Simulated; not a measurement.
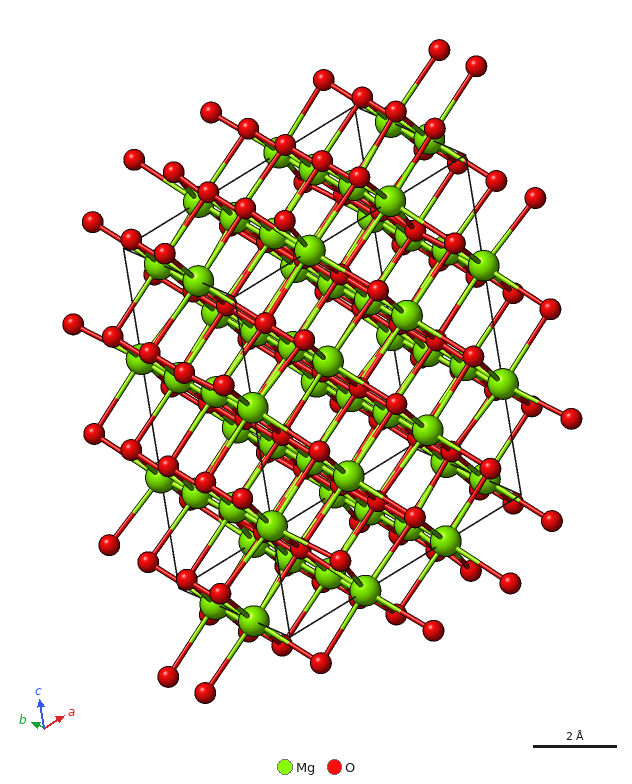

Drawn in the ball-and-stick manner and seen slightly off an axis. Thin lines show the simulation cell, with boundary atoms drawn in all their periodic places. Some neighbours outside the box are added.

The composition is Mg₂₆O₂₇.

What is Mg bonded to?

Answer. Each Mg has six O in an octahedral arrangement at about 2.0 to 2.2 Å.

Is the bonded network molecular, chain-like, layered or three-dimensional?

Answer. The bonds build a three-dimensional framework.

The initial geometry was a structure as deposited in the Crystallography Open Database, repeated into a supercell with a point defect put in. The atoms were relaxed in a fixed cell with the program, DFT, PBE, plane-wave PAW, scalar-relativistic.

Run time: the run behind this (53 atoms in its input) needed 2.6 min (wall time) on 4 threads of Arm Neoverse V1. The host was shared, so the time is rough. The program was a development build.
